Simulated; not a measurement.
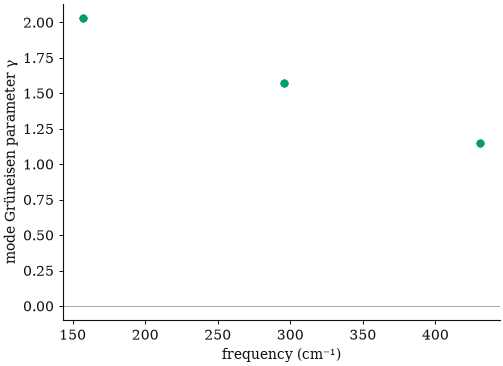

The figure shows the mode Grüneisen parameters against frequency for LiZn, space group Fd-3m (No. 227).

The given structure:
```
CELL_PARAMETERS angstrom
0.00000 2.97088 2.97088
2.97088 0.00000 2.97088
2.97088 2.97088 0.00000
ATOMIC_POSITIONS crystal
Li 0.50000 0.50000 0.50000
Li 0.75000 0.75000 0.75000
Zn 0.00000 0.00000 0.00000
Zn 0.25000 0.25000 0.25000
```

Computed with an electronic-structure code: mode Grüneisen parameters, minus d ln(frequency) over d ln(volume), from cells at 0.98 and 1.02 times the rest volume with shape and atoms relaxed, modes matched by rank; plane waves with PAW datasets, Γ-centred k mesh. Level: LDA, no spin polarisation.

- wave cutoff: 420 eV
- k mesh: 12×12×12
- occupations: Fermi–Dirac
- smearing width: 0.15 eV
- phonon method: linear response
- q mesh: 1×1×1

### What range do the mode Grüneisen parameters cover, and does any mode soften under pressure?

They run from 1.15 to 2.03; none is negative, so every mode shown stiffens under compression.

Keep in mind: metal sensitive to the k mesh.

Wall-clock times: LDA single point (2 runs, 4 atoms), 3.2 to 3.3 s each; LDA cell relaxation (4 atoms), 14 s; LDA phonon run (3 runs), 41 to 43 s each. They ran on one thread of Arm Neoverse V2. This isn't a like-for-like benchmark. The hosts were shared with other jobs. The program was a development build.
